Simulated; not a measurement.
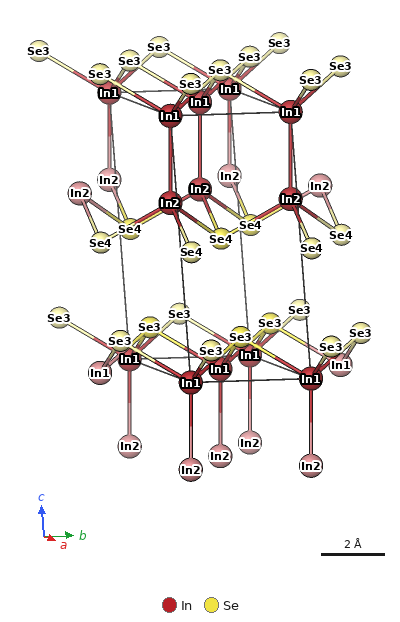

Fig. 1: The structure (ball-and-stick view of the cell 2 times as large as that of the calculation, set on its symmetry axes, seen slightly off an axis; neighbours outside the cell are drawn fainter; atoms are numbered from 1 in the order of the input).

**Two runs on InSe**

System: InSe (Cm, 4 atoms in the cell).
Method of run 1: DFT PBEsol, scalar-relativistic, plane waves, PAW, no spin polarisation.

The structure derives from an entry of the Crystallography Open Database. Text and figures count atoms from 1; the logs count them from 0 in places.

### The input, run 1
```yaml
crystal:
  lattice:
    - [1.9999996503, 1.1547003365, 8.31667]
    - [-1.9999996503, 1.1547003365, 8.31667]
    - [0.0, -2.309400673, 8.31667]
  atoms:
    - { symbol: In, position: [0.0, 0.0, 0.0] }
    - { symbol: In, position: [0.1122, 0.1122, 0.1122] }
    - { symbol: Se, position: [0.6155, 0.6155, 0.6155] }
    - { symbol: Se, position: [0.8572063038, 0.819303958, 0.819303958] }
basis:
  ecutwfc: 420
kpoints:
  mp_grid: { grid: [12, 12, 12] }
hamiltonian:
  xc: pbesol
scf:
  occupations: { method: gaussian, width: 0.03 }
output:
  forces: true
  stress: true
  eigenvalues: true
```

Command:
```bash
dft run input.yaml --threads 2 --pin off --max-ram 5120MiB --backend cpu --events-out ev --progress --plain --runs-dir out
```

Hardware: 2 threads of AMD EPYC (Zen 5), 32 GiB of memory available, shared host.

### Output, shortened to warnings, some set-up lines, iterations and results (run 1)
```
Basis set: ecut = 420 eV, 2283 PW (Γ), FFT grids on a1−a3, a2−a3, a3, exchange–correlation on 54×54×120 points (8 copies of the dense FFT grid, shifted against one another)
Symmetry: 2 space group operations
k-points: 476 of 1728 (time reversal used)
Initial density: superposition of atomic densities (neutral atoms: chi_scale 0, normalization atom), corrected by the library's trained network
[...]
SCF iter   1: F=—  HF=-21901.143549 eV  |F-HF|=—  |Δ(HF+E_count)|=         —  Δρ=4.11e-3  dr2=4.29e-2  ethr=1.77e-3  ⟨swp⟩=6.8  Hψ=70468  notcnv=0
SCF iter   2: F=—  HF=-21901.132207 eV  |F-HF|=—  |Δ(HF+E_count)|=   1.13e-2  Δρ=1.58e-3  dr2=3.01e-3  ethr=7.39e-5  ⟨swp⟩=2.6  Hψ=23511  notcnv=0  defer=555
SCF iter   3: F=—  HF=-21901.131752 eV  |F-HF|=—  |Δ(HF+E_count)|=   4.54e-4  Δρ=6.69e-4  dr2=6.25e-4  ethr=5.19e-6  ⟨swp⟩=2.0  Hψ=24303  notcnv=0  defer=79
SCF iter   4: F=—  HF=-21901.131809 eV  |F-HF|=—  |Δ(HF+E_count)|=   5.67e-5  Δρ=1.97e-4  dr2=5.60e-5  ethr=1.08e-6  ⟨swp⟩=2.0  Hψ=19237  notcnv=0  defer=79
SCF iter   5: F=—  HF=-21901.131842 eV  |F-HF|=—  |Δ(HF+E_count)|=   3.35e-5  Δρ=3.94e-5  dr2=2.15e-6  ethr=9.66e-8  ⟨swp⟩=2.0  Hψ=20389  notcnv=0  defer=79
SCF iter   6: F=—  HF=-21901.131845 eV  |F-HF|=—  |Δ(HF+E_count)|=   2.85e-6  Δρ=9.81e-6  dr2=1.75e-7  ethr=3.70e-9  ⟨swp⟩=2.0  Hψ=29909  notcnv=0  defer=79
SCF iter   7: F=-21901.131845 eV  HF=-21901.131845 eV  |F-HF|=1.22e-8  |Δ(HF+E_count)|=   1.19e-7  Δρ=4.15e-6  dr2=3.35e-8  ethr=1.72e-10  ⟨swp⟩=5.8  Hψ=65770  notcnv=0
SCF 1 converged in 7 iterations: F = -21901.131845 eV  dr2 = 3.35e-8
SCF converged after 7 iterations
Free energy (F): -21901.131845 eV
Harris-Foulkes:  -21901.131845 eV  (|F-HF|=1.22e-8)
Internal energy: -21901.131845 eV  (E = F + TS)
E sigma→0 (E₀):  -21901.131845 eV
Fermi energy:    7.496628 eV
--- Per-component energies (eV) ---
  E_band       = -909.982435
  E_kinetic    = 722.883580
  E_local      = -7829.999523  (includes V_loc(G=0)·N_el)
  E_nonlocal   = -448.394361
  E_hartree    = 3605.501564
  E_xc         = -632.861605
  E_vxc        = -394.948151  (∫ρ·V_xc dr)
  E_paw        = -11904.090877  (= ΣΔE_a)
  E_vpaw       = -170.527601  (= ΣTr[D̂ρ^β])
  E_aug_tail   = -0.001152  (compensation charges beyond the density's cutoff)
  E_ewald      = -5416.658178
  E_core_change = 2.488706  (= ΣΔE_core)
  E_smearing   = -0.000000  (= −TS)
  E_closure    = -0.000000  (closes the sum)
  Σ components = -21901.131845   (vs F -21901.131845, Δ=0.00e0)
--- Forces (eV/Å), atoms counted from 1 ---
  atom   1  In     0.01681185     0.00970632     0.15339224
  atom   2  In     0.30103810     0.17380443     0.09836370
  atom   3  Se     0.01381906     0.00797844     0.01135248
  atom   4  Se    -0.33166857    -0.19148894    -0.26317434
  max |Σ_I F_I| component: 6.59e-5 eV/Å
--- Stress (GPa, compression-positive) ---
       -0.161280      -0.352494      -0.617448
       -0.352494       0.245744      -0.356484
       -0.617448      -0.356484      -0.565342
  P = ⅓ Tr σ = -0.1603 GPa (-1.603 kbar)
```

Run 2 used a changed input.

### The two runs side by side

| quantity | run 1 | run 2 |
| --- | --- | --- |
| outcome | converged | converged |
| free energy per atom (eV) | −5475.2830 | −5475.2887 |
| gap on the mesh (eV) | 0.32 | 0.30 |
| pressure (GPa) | −0.16 | 0.12 |
| largest force (eV/Å) | 0.465 | 0.156 |
| SCF iterations | 7 | 7 |
| irreducible k-points | 476 | 476 |
| plane waves at Γ | 2283 | 2283 |
| wall time (shared host) | 20 s | 21 s |

Which change of the input explains these differences?

The change (lines with − go, lines with + come):
```diff
-    - { symbol: Se, position: [0.8572063038, 0.819303958, 0.819303958] }
+    - { symbol: Se, position: [0.836801576, 0.8273259895, 0.8273259895] }
```

With the same functional and potentials, run 2 lies 5.7 meV per atom lower. The pressure goes from −0.16 to 0.12 GPa. The largest force goes from 0.465 to 0.156 eV/Å. The number of SCF iterations is the same.

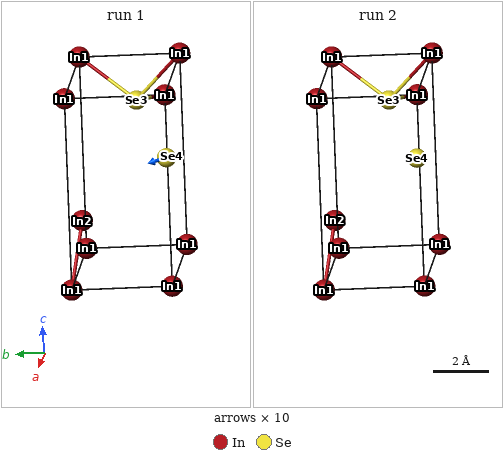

Fig. 2: The two input geometries at one scale (ball-and-stick view of the reduced cell, seen at an oblique angle). The blue arrows on the first give the shifts of the atoms relative to the cell, magnified 10 times. The atom that moves furthest is Se4 (0.075 Å). In stays in place. The lattice vectors keep their values. Among the contacts that change: In2–Se4 2.738 → 2.663 Å.

### Output, shortened to warnings, some set-up lines, iterations and results (run 2)
```
Basis set: ecut = 420 eV, 2283 PW (Γ), FFT grids on a1−a3, a2−a3, a3, exchange–correlation on 54×54×120 points (8 copies of the dense FFT grid, shifted against one another)
Symmetry: 2 space group operations
k-points: 476 of 1728 (time reversal used)
Initial density: superposition of atomic densities (neutral atoms: chi_scale 0, normalization atom), corrected by the library's trained network
[...]
SCF iter   1: F=—  HF=-21901.166626 eV  |F-HF|=—  |Δ(HF+E_count)|=         —  Δρ=4.18e-3  dr2=4.45e-2  ethr=1.77e-3  ⟨swp⟩=6.8  Hψ=70862  notcnv=0
SCF iter   2: F=—  HF=-21901.155115 eV  |F-HF|=—  |Δ(HF+E_count)|=   1.15e-2  Δρ=1.56e-3  dr2=2.96e-3  ethr=7.67e-5  ⟨swp⟩=2.7  Hψ=23601  notcnv=0  defer=548
SCF iter   3: F=—  HF=-21901.154677 eV  |F-HF|=—  |Δ(HF+E_count)|=   4.38e-4  Δρ=6.61e-4  dr2=6.16e-4  ethr=5.10e-6  ⟨swp⟩=2.1  Hψ=24703  notcnv=0  defer=72
SCF iter   4: F=—  HF=-21901.154737 eV  |F-HF|=—  |Δ(HF+E_count)|=   5.95e-5  Δρ=2.03e-4  dr2=5.70e-5  ethr=1.06e-6  ⟨swp⟩=2.0  Hψ=19412  notcnv=0  defer=72
SCF iter   5: F=—  HF=-21901.154769 eV  |F-HF|=—  |Δ(HF+E_count)|=   3.22e-5  Δρ=4.04e-5  dr2=2.49e-6  ethr=9.83e-8  ⟨swp⟩=2.0  Hψ=25773  notcnv=0  defer=72
SCF iter   6: F=—  HF=-21901.154771 eV  |F-HF|=—  |Δ(HF+E_count)|=   2.39e-6  Δρ=1.53e-5  dr2=3.61e-7  ethr=4.29e-9  ⟨swp⟩=2.0  Hψ=29916  notcnv=0  defer=72
SCF iter   7: F=-21901.154771 eV  HF=-21901.154771 eV  |F-HF|=5.58e-8  |Δ(HF+E_count)|=   1.02e-7  Δρ=5.10e-6  dr2=3.32e-8  ethr=1.72e-10  ⟨swp⟩=5.9  Hψ=68475  notcnv=0
SCF 1 converged in 7 iterations: F = -21901.154771 eV  dr2 = 3.32e-8
SCF converged after 7 iterations
Free energy (F): -21901.154771 eV
Harris-Foulkes:  -21901.154771 eV  (|F-HF|=5.58e-8)
Internal energy: -21901.154771 eV  (E = F + TS)
E sigma→0 (E₀):  -21901.154771 eV
Fermi energy:    7.513321 eV
--- Per-component energies (eV) ---
  E_band       = -910.447153
  E_kinetic    = 723.230131
  E_local      = -7841.552867  (includes V_loc(G=0)·N_el)
  E_nonlocal   = -448.420943
  E_hartree    = 3610.970386
  E_xc         = -633.002723
  E_vxc        = -395.136044  (∫ρ·V_xc dr)
  E_paw        = -11904.092760  (= ΣΔE_a)
  E_vpaw       = -170.511135  (= ΣTr[D̂ρ^β])
  E_aug_tail   = -0.001158  (compensation charges beyond the density's cutoff)
  E_ewald      = -5410.773543
  E_core_change = 2.488706  (= ΣΔE_core)
  E_smearing   = -0.000000  (= −TS)
  E_closure    = -0.000000  (closes the sum)
  Σ components = -21901.154771   (vs F -21901.154771, Δ=0.00e0)
--- Forces (eV/Å), atoms counted from 1 ---
  atom   1  In     0.00453590     0.00261880     0.15542064
  atom   2  In     0.09009444     0.05201605    -0.08392789
  atom   3  Se     0.00324510     0.00187356    -0.00469346
  atom   4  Se    -0.09787578    -0.05650861    -0.06680522
  max |Σ_I F_I| component: 5.93e-6 eV/Å
--- Stress (GPa, compression-positive) ---
        0.245312      -0.107349      -0.180745
       -0.107349       0.369268      -0.104353
       -0.180745      -0.104353      -0.244544
  P = ⅓ Tr σ = 0.1233 GPa (1.233 kbar)
```
